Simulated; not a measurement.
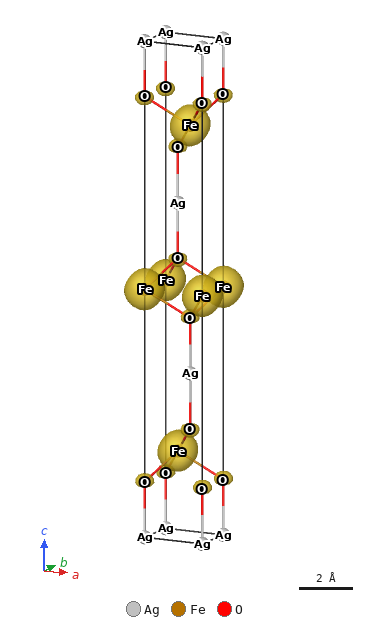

Figure. FeAgO$_{2}$. Isosurface of the magnetisation density (up minus down) at +0.4 e/Å³ (yellow), seen at an oblique angle. Sticks mark near contacts.

Space group R-3m; spin-polarised.

The calculation used Kohn-Sham DFT of a periodic cell, RPBE, built-in PAW.

The density is the valence pseudo-density of a PAW calculation; it isn't the true density close to the nuclei.

Describe the spin distribution.

The spin density sits on Fe: +3.8 μB (×3) in one cell of 12 atoms, with smaller moments on other sites: Ag (up to +0.05 μB) and O (up to +0.34 μB): parallel moments, as they must be, since the calculation's own cell holds one magnetic site. The cell of the calculation (4 atoms) carries 5.0 μB of net spin moment.

Cost: the RPBE cell relaxation behind this (4 atoms in its input) needed 74 s of wall time on 2 threads of Intel Xeon Platinum 8488C (Sapphire Rapids), with a peak memory of 0.63 GiB. The host was shared with other jobs. The program was a development build.
